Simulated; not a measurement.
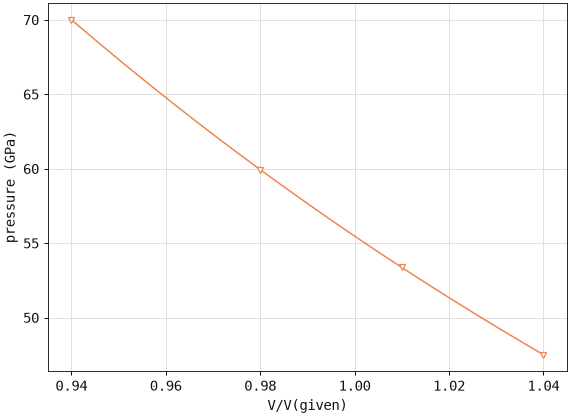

Plotted: pressure against V/V(given).

Calculation: periodic Kohn-Sham DFT of a crystal at fixed atoms, scaled to the stated factor times the given cell; pressure positive in compression, energy less spherical unpolarised free atoms. Level: LDA.

> For which of these solids was it computed?
A. YSe, Fm-3m (No. 225), 23.8 Å³/atom
B. HfB, Fm-3m (No. 225), 12.3 Å³/atom
C. Mg, Im-3m (No. 229), 12.9 Å³/atom

C, Mg: pressure from 47.5 GPa to 70.0 GPa. The others give: YSe, pressure from −7.199 GPa to 0.516 GPa; HfB, pressure from 4.8 GPa to 35.9 GPa.

For HfB, limits of the calculation: PAW files made with PBE; no spin-orbit coupling on heavy atoms; the volumes run don't bracket the minimum of the energy, so any equilibrium value is extrapolated.

For Mg, limits of the calculation: PAW files made with PBE; the volumes run don't bracket the minimum of the energy, so any equilibrium value is extrapolated.

Cost: 17 timed runs behind this took 1.8 to 12 s of wall time each (median 4.1 s), on one thread of Arm Neoverse V2 or Intel Xeon Platinum 8488C (Sapphire Rapids). The hosts were shared with other jobs. The program was a development build.
